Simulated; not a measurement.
Mo3Se4

Input

```
crystal:
  lattice:
    - [4.7725, 2.7554041597, 3.7366666667]
    - [-4.7725, 2.7554041597, 3.7366666667]
    - [0.0, -5.5108083194, 3.7366666667]
  atoms:
    - { symbol: Mo, position: [0.223, 0.4129, 0.5461] }
    - { symbol: Mo, position: [0.5461, 0.223, 0.4129] }
    - { symbol: Mo, position: [0.4129, 0.5461, 0.223] }
    - { symbol: Mo, position: [0.777, 0.5871, 0.4539] }
    - { symbol: Mo, position: [0.4539, 0.777, 0.5871] }
    - { symbol: Mo, position: [0.5871, 0.4539, 0.777] }
    - { symbol: Se, position: [0.3792, 0.1274, 0.7447] }
    - { symbol: Se, position: [0.7447, 0.3792, 0.1274] }
    - { symbol: Se, position: [0.1274, 0.7447, 0.3792] }
    - { symbol: Se, position: [0.6208, 0.8726, 0.2553] }
    - { symbol: Se, position: [0.2553, 0.6208, 0.8726] }
    - { symbol: Se, position: [0.8726, 0.2553, 0.6208] }
    - { symbol: Se, position: [0.2137, 0.2137, 0.2137] }
    - { symbol: Se, position: [0.7863, 0.7863, 0.7863] }
basis:
  ecutwfc: 500
kpoints:
  mp_grid: { grid: [6, 6, 6] }
hamiltonian:
  xc: r2scan
scf:
  occupations: { method: gaussian, width: 0.1 }
output:
  forces: true
  stress: true
  eigenvalues: true
  write_density: true
  write_potential: true
  elf: true
  volumetric_format: npy
relax:
  adjacent_minimum: "off"
  f_tol: 0.01
  max_steps: 40
```

Run with:

```sh
dft run input.yaml --threads 4 --pin off --max-ram 10240MiB --backend cpu --events-out ev --progress --plain --runs-dir out
```

Below, planes, directions and counts refer to the conventional cell (a = 9.54 Å, b = 9.54 Å, c = 11.21 Å, α = 90.00°, β = 90.00°, γ = 120.00°).

The fields are those of the run's last geometry, not of the input's.

Space group R-3; computed pressure about 2 GPa in this cell; computed without spin polarisation.

Method: DFT r2SCAN, scalar-relativistic, plane waves, PAW.

Predict the valence pseudo-density and electron localisation function between the atoms.

Mo–Se (2.54 Å): ρ at the midpoint is about 0.47 e/Å³; the ELF is about 0.35 at the midpoint.
Mo–Se (2.61 Å): ρ is about 0.42 e/Å³ halfway; the ELF is about 0.40 at the midpoint.

Does the calculation give a band gap?

It has no gap at the Fermi level in this calculation; for some compounds with open d or f shells that is a failure of the functional, or of the magnetic order tried, and not a property.

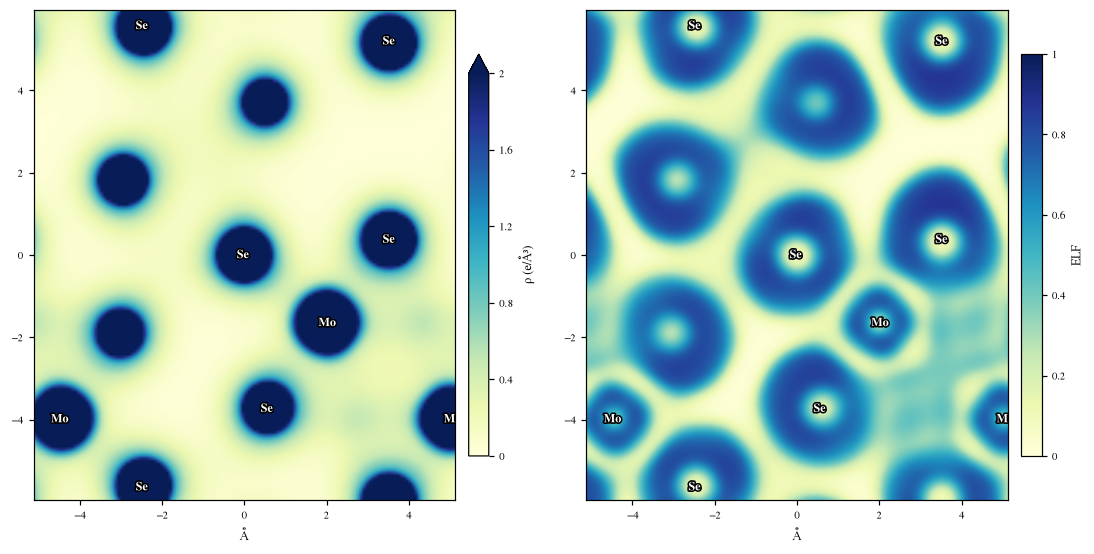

Computed valence pseudo-density and electron localisation function on the (100) plane of the conventional cell, in this order. Atoms just off the plane (Se, 0.3 Å away) can leave unmarked features too.

Timing: the r2SCAN relaxation behind this (14 atoms in its input) took 4.2 min (wall time) on 4 threads of Intel Xeon Platinum 8259CL (Skylake/Cascade Lake), with a peak memory of 3.3 GiB. The host was shared, and the program was a development build.
